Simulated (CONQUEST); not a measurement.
## Geometry relaxation of ZrSeS (part 2 of 2)

ZrSeS (P1, 6 atoms in the cell); Kohn-Sham DFT of a periodic cell, LDA, PseudoDojo NC LDA, no spin polarisation (CONQUEST 1.3); 4×3×3 k-mesh, methfessel-paxton of 0.05 eV. The structure derives from a Materials Project entry. It belongs to a series of runs on one base structure; here: atoms moved at random by about 0.02 A.

Geometry of the input (Å; fractional positions):
```
3.7500  0.0000  0.0000
0.0000  6.2348  0.0000
0.0000  0.0000  6.4952
Zr 0.4972  0.0104  0.4984
Zr 0.9972  0.0104  0.9984
Se 0.4996  0.7523  0.8349
Se 0.9996  0.7523  0.3349
S  0.4973  0.2324  0.1673
S  0.9973  0.2324  0.6673
```

**Log, continued**
```
    Force Residual:              0.00325710 Ha/A
    Maximum force:               0.00421737 Ha/A
    Force tolerance:             0.00188973 Ha/A
    Energy change:              -0.00001647 Ha
      single_step: initial energy is      -366.094084 Ha
          Harris-Foulkes Energy            :      -366.094157116894678 Ha
          Free Energy (E-TS)               :      -366.094149035890496 Ha
          Harris-Foulkes Energy            :      -366.094157648020939 Ha
          Free Energy (E-TS)               :      -366.094149518680240 Ha
          Harris-Foulkes Energy            :      -366.094145504383732 Ha
          Free Energy (E-TS)               :      -366.094137393301196 Ha
          Harris-Foulkes Energy            :      -366.094145618080859 Ha
          Free Energy (E-TS)               :      -366.094137503307309 Ha
          Harris-Foulkes Energy            :      -366.094144953131945 Ha
          Free Energy (E-TS)               :      -366.094136841058344 Ha
          Harris-Foulkes Energy            :      -366.094144733920984 Ha
          Free Energy (E-TS)               :      -366.094136622317876 Ha
          Harris-Foulkes Energy            :      -366.094145136430086 Ha
          Free Energy (E-TS)               :      -366.094137023064206 Ha
      PulayMixSC: Reached SCF tolerance of  0.69629E-07 after      7 iterations
      | Number of electrons      =        68.000066
      | GS Energy with kT -> 0   =      -366.094139727519519 Ha
      | Free Energy as E-TS      =      -366.094137023064206 Ha
      |* Harris-Foulkes energy   =      -366.094145136430086 Ha
      |* DFT total energy        =      -366.094145136214820 Ha
      get_E_and_F: Change in energy during last step of electronic optimisation: -0.40251E-06

      force: Forces on atoms (Ha/A )
      force:  Atom   X              Y              Z
      force:     1  -0.0001715922  -0.0008191650  -0.0000824476
      force:     2  -0.0001715922  -0.0008191650  -0.0000824476
      force:     3  -0.0003069375   0.0009955266   0.0001433475
      force:     4  -0.0003069375   0.0009955266   0.0001433475
      force:     5   0.0004451597  -0.0003321431   0.0003760031
      force:     6   0.0004451597  -0.0003321431   0.0003760031

      force: Maximum force :        0.00099553(Ha/A ) on atom         4 in y direction
      force: Force Residual:        0.00086852 Ha/A
      force: Total stress:          3.63439544    -0.07505142    -0.03351153 GPa
                            -0.07505142     2.09135344     0.00054024
                            -0.03351153     0.00054024     4.45605596
      force: Average pressure:     -3.39393495 GPa

      Simulation cell dimensions:     3.7500 A  x     6.2348 A  x     6.4952 A

      Atomic coordinates (A )
         Atom         X         Y         Z  Species
            1    3.5217    0.1381    6.1171        1
            2    7.0650    0.1381   12.2542        1
            3    3.5363    8.8664   10.2472        2
            4    7.0795    8.8664    4.1101        2
            5    3.5285    2.7177    2.0576        3
            6    7.0718    2.7177    8.1947        3
    sqnm: search direction has magnitude          0.00226364

    GeomOpt - Iter:    3 MaxF:   0.00099553 Ha/A  E:    -366.09414514 Ha dE:    -0.00006075 Ha

    Force Residual:              0.00086852 Ha/A
    Maximum force:               0.00099553 Ha/A
    Force tolerance:             0.00188973 Ha/A
    Energy change:              -0.00006075 Ha

    GeomOpt converged in    3 iterations
    sqnm: maximum force below threshold:      0.00100 Ha/A

    BIBLIOGRAPHY: Please consider citing the following references in the conquest.bib file

    CONQUEST:         Bowler2002pt, Miyazaki2004, Nakata2020
    Basis:            Bowler2019
    DM:               Bowler:2006xr
    Pseudopotentials: Hamann2013, Bowler2019
    XC references from LibXC:
      P. A. M. Dirac.,  Math. Proc. Cambridge Philos. Soc. 26, 376 (1930)
```

**File coords.dat**
```
    3.7500238340     0.0000000000     0.0000000000
    0.0000000000     6.2348208940     0.0000000000
    0.0000000000     0.0000000000     6.4952318100
6
  0.4971765000   0.0104320000   0.4984085000 1 T T T
  0.9971765000   0.0104320000   0.9984085000 1 T T T
  0.4995510000   0.7522680000   0.8349410000 2 T T T
  0.9995510000   0.7522680000   0.3349410000 2 T T T
  0.4972670000   0.2323570000   0.1673150000 3 T T T
  0.9972670000   0.2323570000   0.6673150000 3 T T T
```

**File coord_next.dat**
```
      7.08651801019932925      0.00000000000000000      0.00000000000000000
      0.00000000000000000     11.78210393094213337      0.00000000000000000
      0.00000000000000000      0.00000000000000000     12.27420924226173682
       6
      0.49695811951093877      0.01171726841971501      0.49837317347459081     1  T  T  T
      0.99695811951094815      0.01171726841983781      0.99837317347345700     1  T  T  T
      0.49901237230564693      0.75253187457912951      0.83486021884847961     2  T  T  T
      0.99901237230545126      0.75253187457909720      0.33486021884845013     2  T  T  T
      0.49792359491176219      0.23066088527324272      0.16763891727849514     3  T  T  T
      0.99792359491177374      0.23066088527323156      0.66763891727847680     3  T  T  T
```

**Trajectory as extended XYZ (Å, eV, eV/Å), 4 frames, from step=0 to step=3**
```
6
Lattice="3.7500 0.0000 0.0000 0.0000 6.2348 0.0000 0.0000 0.0000 6.4952" Properties=species:S:1:pos:R:3:forces:R:3 step=0 energy=-9961.92628
Zr    1.8644    0.0650    3.2373   -0.0112   0.1325  -0.0106
Zr    3.7394    0.0650    6.4849   -0.0112   0.1325  -0.0106
Se    1.8733    4.6903    5.4231   -0.0248   0.0078  -0.0089
Se    3.7483    4.6903    2.1755   -0.0248   0.0078  -0.0089
S     1.8648    1.4487    1.0868    0.0298  -0.1483   0.0257
S     3.7398    1.4487    4.3344    0.0298  -0.1483   0.0257
6
Lattice="3.7500 0.0000 0.0000 0.0000 6.2348 0.0000 0.0000 0.0000 6.4952" Properties=species:S:1:pos:R:3:forces:R:3 step=1 energy=-9961.92708
Zr    1.8643    0.0664    3.2372   -0.0098   0.1061  -0.0058
Zr    3.7393    0.0664    6.4848   -0.0098   0.1061  -0.0058
Se    1.8731    4.6903    5.4230   -0.0231   0.0135  -0.0071
Se    3.7481    4.6903    2.1754   -0.0231   0.0135  -0.0071
S     1.8651    1.4472    1.0870    0.0279  -0.1287   0.0240
S     3.7401    1.4472    4.3346    0.0279  -0.1287   0.0240
6
Lattice="3.7500 0.0000 0.0000 0.0000 6.2348 0.0000 0.0000 0.0000 6.4952" Properties=species:S:1:pos:R:3:forces:R:3 step=2 energy=-9961.92753
Zr    1.8642    0.0672    3.2371   -0.0093   0.0920  -0.0051
Zr    3.7392    0.0672    6.4847   -0.0093   0.0920  -0.0051
Se    1.8729    4.6905    5.4230   -0.0206   0.0148  -0.0052
Se    3.7479    4.6905    2.1754   -0.0206   0.0148  -0.0052
S     1.8653    1.4462    1.0872    0.0262  -0.1148   0.0214
S     3.7403    1.4462    4.3348    0.0262  -0.1148   0.0214
6
Lattice="3.7500 0.0000 0.0000 0.0000 6.2348 0.0000 0.0000 0.0000 6.4952" Properties=species:S:1:pos:R:3:forces:R:3 step=3 energy=-9961.92919
Zr    1.8636    0.0731    3.2370   -0.0047  -0.0223  -0.0022
Zr    3.7386    0.0731    6.4847   -0.0047  -0.0223  -0.0022
Se    1.8713    4.6919    5.4226   -0.0084   0.0271   0.0039
Se    3.7463    4.6919    2.1750   -0.0084   0.0271   0.0039
S     1.8672    1.4381    1.0889    0.0121  -0.0090   0.0102
S     3.7422    1.4381    4.3365    0.0121  -0.0090   0.0102
```

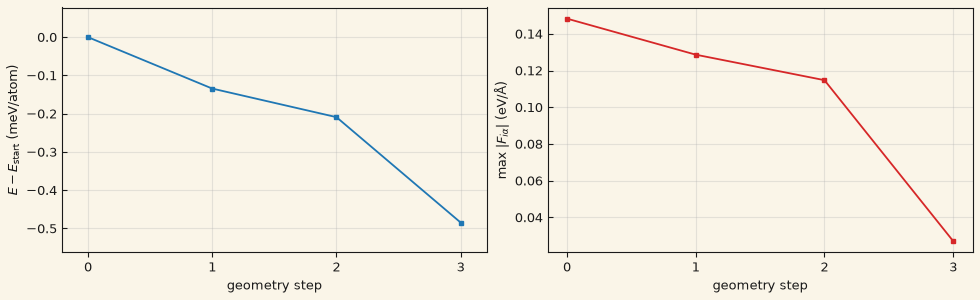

Fig. 1: Progress of the relaxation, step by step (steps are counted from 0). Over 3 geometry steps the energy falls by 0.5 meV per atom. The largest force component goes from 0.15 to 0.027 eV/Å. The largest moves, 0.011 Å, are those of S5 and S6. By element the largest moves are S 0.011 Å, Zr 0.008 Å, Se 0.003 Å. The cell doesn't change. Among the contacts that change: Zr1–S5 2.557 → 2.545 Å, Zr1–S6 2.575 → 2.564 Å, Zr1–Se4 2.683 → 2.688 Å. The space group stays P1 (No. 1). (Atoms are counted from 1 in the order of the input.)

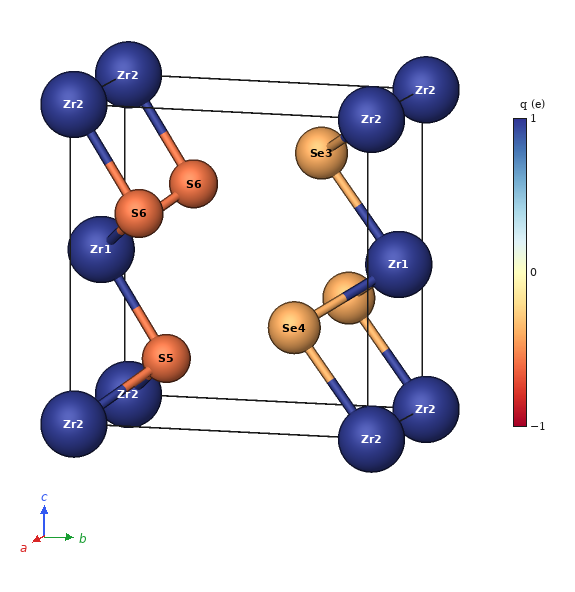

Fig. 2: Mulliken charges, as the colour of each atom (ball-and-stick view of the cell of the calculation, seen slightly off an axis; atoms are numbered from 1 in the order of the input). By element: Zr +0.97, Se −0.40 and S −0.57 e.

**Results in brief**

```csv
quantity,value
outcome,converged
space group (tolerance 0.01 Å),P1 (1)
electrons treated,68
free energy,−9961.9290 eV
Fermi energy,−6.046 eV
gap on the k-point mesh,0.51 eV
pressure,−3.39 GPa
final volume,151.86 Å³
largest force (length of the vector) at the end,0.029 eV/Å
final cell,"a = 3.750 Å, b = 6.235 Å, c = 6.495 Å, α = 90.00°, β = 90.00°, γ = 90.00°"
```

**Remarks**

Points of doubt noted for this run: output prints bohr positions as angstrom.

Hardware used: one thread of Intel Xeon Platinum 8259CL (Skylake/Cascade Lake). The host was shared with other jobs.
